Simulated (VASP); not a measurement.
## CsO: 7 runs along one coordinate

System: CsO (4 atoms in the cell).
Method: Kohn-Sham DFT of a periodic cell, PBE, VASP PAW PBE potentials, recommended, no spin polarisation (VASP 6.6.1).

The 7 runs differ only in the geometry, by an even scaling of the cell at fixed fractional positions. The structure derives from a Materials Project entry.

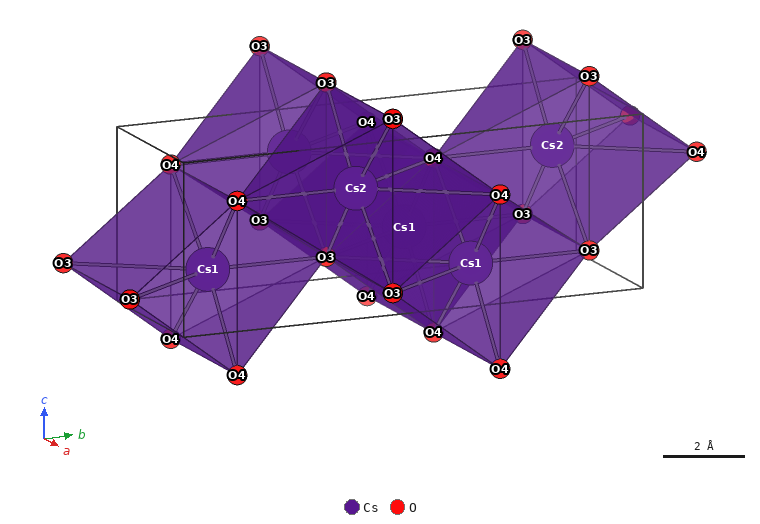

Figure 1. The structure of run 4 (polyhedral view of the cell 2 times as large as that of the calculation, set on its symmetry axes, seen slightly off an axis; polyhedra are completed across the faces of the cell; atoms are numbered from 1 in the order of the input).

### INCAR of run 4
```
SYSTEM = CsO
PREC     = Accurate       ! precision mode
ENCUT    = 520            ! plane-wave cutoff, eV
EDIFF    = 1E-7           ! SCF threshold, eV
ISMEAR   = -1             ! smearing method
SIGMA    = 0.05           ! smearing width, eV
LREAL    = .False.        ! projectors in reciprocal space
LASPH    = .True.         ! aspherical terms in the spheres
NELM     = 80             ! most SCF steps
ALGO     = Normal         ! electronic algorithm
ISIF     = 2              ! what is computed and relaxed
LWAVE    = .False.        ! write WAVECAR
LCHARG   = .True.         ! write CHGCAR
GGA      = PE             ! functional
LELF     = .True.         ! ELF
LVHAR    = .True.       
NBANDS   = 23             ! bands
```

### KPOINTS of run 4
```
regular mesh
0
Gamma
  7 7 6
  0 0 0
```

### POSCAR of run 4
```
CsO
1.0
    2.0375130000     -6.2232620000      0.0000000000
    2.0375130000      6.2232620000      0.0000000000
    0.0000000000      0.0000000000      4.4497600000
Cs O
2 2
Direct
    0.3749350000      0.6250650000      0.2500000000
    0.6250650000      0.3749350000      0.7500000000
    0.1168210000      0.8831790000      0.2500000000
    0.8831790000      0.1168210000      0.7500000000
```

Command:
```bash
cat potpaw_PBE.64/Cs_sv/POTCAR potpaw_PBE.64/O/POTCAR > POTCAR
mpirun -np 1 vasp_std > vasp.out
```

Run 2 has the same physical settings and fractional positions; its lattice vectors (Å) are:
```
   2.009976   -6.139154    0.000000
   2.009976    6.139154    0.000000
   0.000000    0.000000    4.389621
```

### Results, with one run withheld

| run | volume per atom (Å³) | free energy per atom, from the lowest run given (meV) | pressure (GPa) |
| --- | --- | --- | --- |
| 1 | 26.519 | 0.00 | −0.16 |
| 2 | 27.083 | ? | ? |
| 3 | 27.647 | 2.99 | −0.81 |
| 4 | 28.211 | 6.08 | −1.08 |
| 5 | 28.776 | 10.07 | −1.32 |
| 6 | 29.340 | 14.86 | −1.53 |
| 7 | 29.904 | 20.35 | −1.72 |

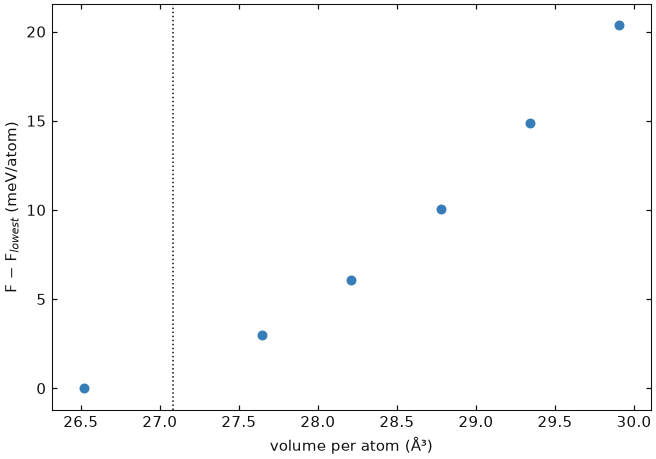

Figure 2. Free energy per atom of the runs given; the dotted line marks run 2.

Fit the runs given and predict run 2.

A cubic polynomial in V^(−2/3) (the Birch–Murnaghan form), fitted to the 6 runs given, misses them by under 0.01 meV per atom. With x = V^(−2/3) − 0.10752 Å⁻², it reads F = 7.0741 − 2662.6 x + 2.452e+05 x² + 7.7731e+05 x³ (meV per atom). At run 2 it gives 0.92 meV per atom, and the run itself gives 0.91. The slope of the fit gives a pressure −dF/dV of −0.43 GPa there, and the run prints −0.51 GPa. The two needn't agree exactly: the fit is approximate, and the printed stress carries an error of its own. The fit has no minimum inside this range.

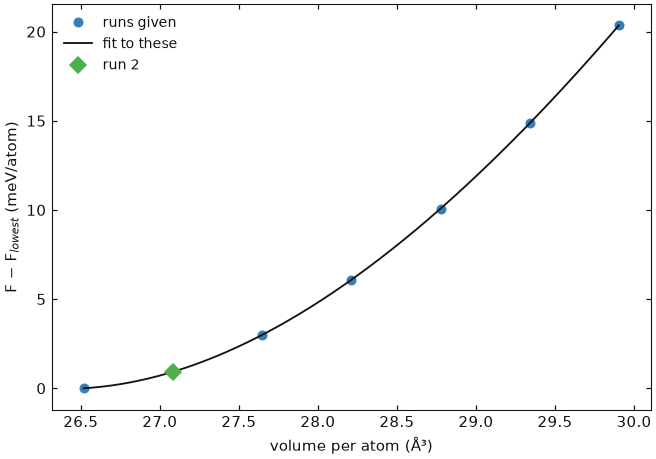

Figure 3. The fit and the withheld run.

### OSZICAR and lines of OUTCAR (run 2)
```
N       E                     dE             d eps       ncg     rms          rms(c)
DAV:   1     0.194568378158E+03    0.19457E+03   -0.13669E+04  2944   0.114E+03
DAV:   2    -0.236961488621E+01   -0.19694E+03   -0.19009E+03  4320   0.226E+02
DAV:   3    -0.158187885062E+02   -0.13449E+02   -0.13187E+02  3798   0.640E+01
DAV:   4    -0.159489090016E+02   -0.13012E+00   -0.13003E+00  3273   0.718E+00
DAV:   5    -0.159504363589E+02   -0.15274E-02   -0.15271E-02  3798   0.713E-01    0.832E+00
DAV:   6    -0.133699051716E+02    0.25805E+01   -0.10913E+01  3476   0.196E+01    0.321E+00
DAV:   7    -0.133650620073E+02    0.48432E-02   -0.98224E-01  3448   0.553E+00    0.163E+00
DAV:   8    -0.133446231633E+02    0.20439E-01   -0.98776E-02  3567   0.213E+00    0.344E-01
DAV:   9    -0.133458432273E+02   -0.12201E-02   -0.13498E-02  4031   0.636E-01    0.134E-01
DAV:  10    -0.133475185385E+02   -0.16753E-02   -0.19235E-03  3330   0.242E-01    0.656E-02
DAV:  11    -0.133479394259E+02   -0.42089E-03   -0.47834E-04  3319   0.140E-01    0.133E-02
DAV:  12    -0.133479538325E+02   -0.14407E-04   -0.24559E-05  3700   0.303E-02    0.749E-03
DAV:  13    -0.133479553220E+02   -0.14895E-05   -0.92341E-06  3406   0.174E-02    0.237E-03
DAV:  14    -0.133479558686E+02   -0.54662E-06   -0.68453E-07  3672   0.523E-03    0.786E-04
DAV:  15    -0.133479558540E+02    0.14606E-07   -0.20680E-07  3151   0.284E-03
   1 F= -.13347956E+02 E0= -.13293877E+02  d E =-.108157E+00
[... from OUTCAR:]
  free energy    TOTEN  =       -13.34795585 eV
  energy without entropy =      -13.23979890  energy(sigma->0) =      -13.29387738
 E-fermi :  -0.1193     XC(G=0):  -8.5744     alpha+bet : -8.8735
  free  energy   TOTEN  =       -13.3479558540 eV
  energy  without entropy=      -13.2397989046  energy(sigma->0) =      -13.29387738
```

Wall times with 4 atoms in the input: PBE equation of state (6 runs), 2.8 to 4.3 min each; PBE single point, 4.3 min. They ran on one MPI rank of Intel Xeon Platinum 8488C (Sapphire Rapids). The times give a sense of scale, and aren't a controlled comparison. The hosts were shared with other jobs.
